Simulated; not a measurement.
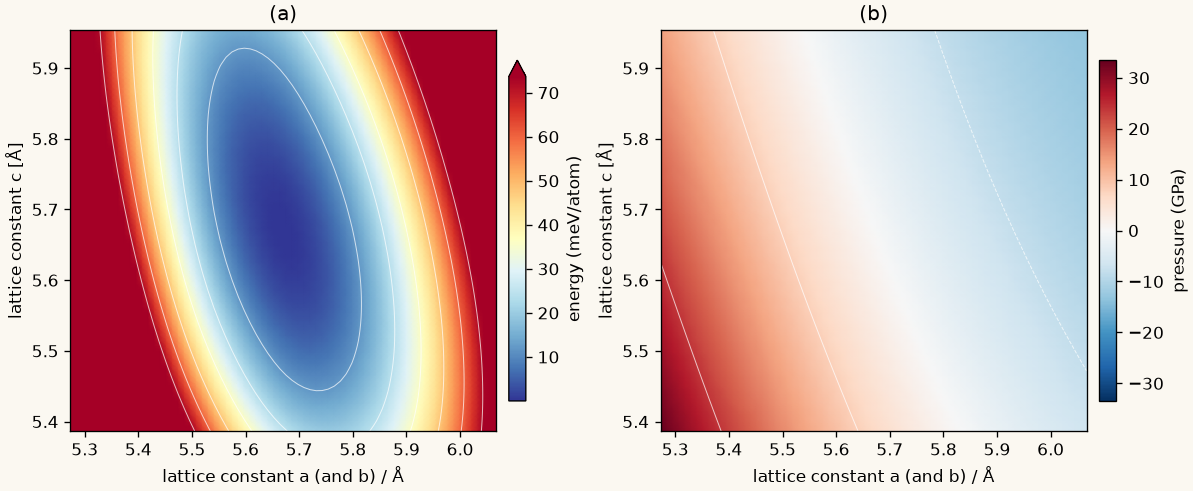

Al₂Cu (Fm-3m, No. 225; 3 atoms in the cell). 
- The energy is mapped over the lattice constants a and c of the conventional cell.
- First axis: lattice constant a (and b). Second axis: lattice constant c.
- Nothing is relaxed (symmetry fixes all fractional coordinates).
- Grid: 7 × 7 points.
- Energies: meV/atom, counted from the lowest grid point.
- Level of theory: DFT LDA, scalar-relativistic, plane waves, PAW. Settings: cutoff 520 eV, k-mesh 14×14×14, gaussian smearing 0.15 eV, no spin polarisation.

Panel (a) is the energy and panel (b) the computed pressure on the same grid.

The picture shows a smooth colour map with a few white contour lines, one colour for all values above the top of the scale. Between grid points the surface is interpolated.

### How does the pressure vary over the map, and what is it at the lowest grid point?

It runs from −13.3 GPa at lattice constant a (and b) = 6.067 Å, lattice constant c = 5.954 Å to 33.5 GPa at lattice constant a (and b) = 5.273 Å, lattice constant c = 5.387 Å. At the lowest grid point, lattice constant a (and b) = 5.670 Å, lattice constant c = 5.670 Å, it is 0.0 GPa.

PAW datasets: the set soft_1.

Run time: the run behind this (3 atoms in its input) took 13 min of wall time on 2 threads of Arm Neoverse N1. The command was `dft run input.yaml --threads 2 --pin off --max-ram 4096MiB --backend cpu --events-out ev --progress --plain --runs-dir out`. The host was shared, and the program was a development build.
